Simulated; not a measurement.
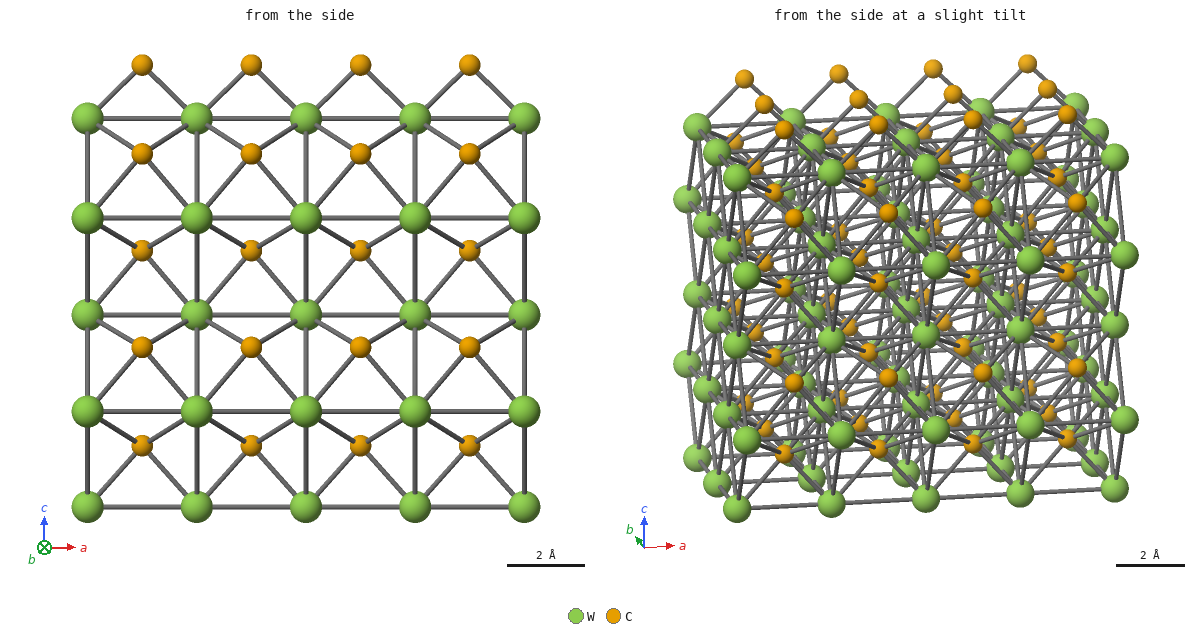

A ball-and-stick picture of a periodic slab, seen from the side and from the side at a slight tilt. The surface normal points up in side views; the vacuum is left out. 4×3 cells are drawn in the plane, with atoms at the edges repeated.

The cell holds 5 W, 5 C. The slab was cut from bulk WC (P-6m2).

### Give the termination of both faces.

The top face ends in C, the bottom face in W. The faces differ, so the slab can carry a dipole.

### What is its extent along the surface normal?

About 12 Å from the lowest to the highest atom.

### Give the sequence of planes from the top.

Ten planes: C / W / C / W / C / W / C / W / C / W.

### Along which plane was the crystal cut?

(1 0 0).

Theory: DFT PBE, scalar-relativistic, plane waves, PAW. Numerical settings: plane-wave cutoff 420 eV, a 12×12×1 mesh of k-points, Gaussian smearing of 0.1 eV, no spin polarisation.

### Estimate the work function for the two faces.

6.44 eV at the top and 4.70 eV at the bottom.

Origin of the cell: a structure based on an entry of the Crystallography Open Database, from which, or from its relaxed cell, a slab was cut. The atoms were relaxed in a fixed cell with the program, DFT PBE, scalar-relativistic, plane waves, PAW.

Run time: the PBE relaxation behind this (10 atoms in its input) took 8.4 min on one thread of Arm Neoverse V1, with a peak memory of 0.69 GiB. Launch command: `dft run input.yaml --threads 1 --pin off --max-ram 2560MiB --backend cpu --events-out ev --progress --plain --runs-dir out`. The host was shared, and the program was a development build.
